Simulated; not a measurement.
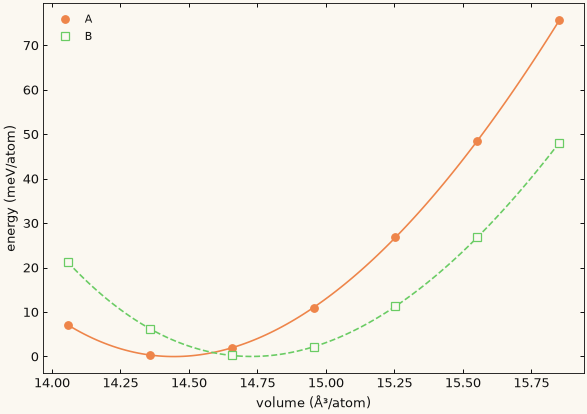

The figure compares two calculations of the energy against volume, each curve from its own zero. The first is for TiRh, space group P4/mmm (No. 123).

The cell holds 2 atoms.

Computed with an electronic-structure code: plane-wave DFT, no spin polarisation; energies at scaled volumes of the given cell, shape and fractions fixed, counted from the fit's minimum, third-order Birch-Murnaghan fit. Level: PBEsol.

```json
{"setting": "k mesh", "value": "9×9×8"}
{"setting": "occupations", "value": "Fermi–Dirac"}
{"setting": "smearing width", "value": "0.05 eV"}
{"setting": "potentials", "value": "built-in PAW"}
{"setting": "wave cutoff", "value": "420 eV"}
{"setting": "density cutoff", "value": "1680 eV"}
```

In the second, the level changes from PBEsol to r2SCAN. The second calculation uses wave cutoff 500.0 eV.

> Which of A and B is the second calculation, and what did the change do?

B. The equilibrium volume rises from 14.45 to 14.73 Å³/atom (+1.9 %) and the bulk modulus hardly changes (209 and 205 GPa).

For both, limits of the calculation: the atomic fractions, and in a volume scan the shape, are frozen while scaling, which makes layered, chain and framework solids too stiff.

V0 and the bulk modulus come from third-order Birch–Murnaghan fits.

Wall time of the runs with 2 atoms in the input: PBEsol single point (7 runs), 5.5 to 9 s each; r2SCAN single point (7 runs), 8.8 to 13 s each; PBEsol equation of state, 47 s; r2SCAN equation of state, 72 s. They ran on 2 threads of Intel Xeon at 2.5 GHz (Skylake/Cascade Lake). This isn't a like-for-like benchmark. The hosts were shared, and the program was a development build.
